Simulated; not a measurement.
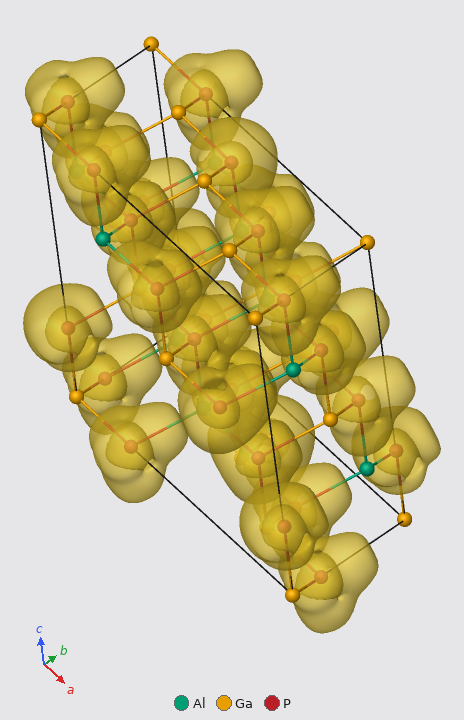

The picture shows: Al7Ga8P16 (cell charge +1, with a compensating background) (cell with a defect). Isosurface of the ELF at 0.7 (yellow), seen slightly off an axis. Only the valence region is drawn (cores and ρ < 0.01 e/Å³ removed). Sticks mark near contacts.

Spin-polarised.

Theory: DFT PBE, scalar-relativistic, plane waves, PAW.

In a PAW calculation such maps are meaningful between the atoms, not at the nuclei.

```
Al Ga P
1.0
     0.00000    7.79215    5.50200
     0.00000   -7.79215    5.50200
     7.79215    0.00000   -5.50200
Al Ga P
7 8 16
Direct
  0.49994 0.24667 0.25000
  0.99667 0.74994 0.25000
  0.25000 0.50000 0.25000
  0.50333 0.75333 0.75327
  0.75000 0.50000 0.75000
  0.25000 0.00000 0.75000
  0.00006 0.25006 0.74673
  0.25228 0.75262 0.00315
  0.99738 0.00053 0.99966
  0.50262 0.50228 0.00315
  0.75053 0.24738 0.99966
  0.00087 0.49772 0.50034
  0.24772 0.25087 0.50034
  0.74947 0.74913 0.49685
  0.49913 0.99947 0.49685
  0.74867 0.99867 0.50010
  0.50002 0.24962 0.49970
  0.99962 0.75002 0.49970
  0.25166 0.50166 0.50183
  0.49857 0.74857 0.99990
  0.74992 0.50032 0.00030
  0.25032 0.99992 0.00030
  0.99984 0.24984 0.99817
  0.75133 0.25143 0.25000
  0.50016 0.49834 0.25000
  0.00143 0.00133 0.25000
  0.24834 0.75016 0.25000
  0.50038 0.00008 0.75040
  0.75008 0.75038 0.75040
  0.24968 0.24998 0.74960
  0.99998 0.49968 0.74960
```

Q: What do the ELF domains correspond to?

A: The ELF exceeds this value in 16 regions on P in which the atom's valence shell and bonds are merged, counted in one cell of 31 atoms. Regions shared between cells count once.

Values along the shortest contacts:
Al–P (2.37 Å): the ELF peaks at about 0.95 between the atoms. Ga–P (2.37 Å): the ELF peaks at about 0.90 in the valence shell of P, 0.7 Å from its nucleus, and is about 0.75 at the midpoint.

Cost: a run of the PBE relaxation behind this (31 atoms in its input) took 2.3 min on 4 threads of Arm Neoverse V1, with a peak memory of 2 GiB. The command was `dft run input.yaml --threads 4 --pin off --max-ram 6144MiB --backend cpu --events-out ev --progress --plain --runs-dir out`. The host was shared, and the program was a development build.
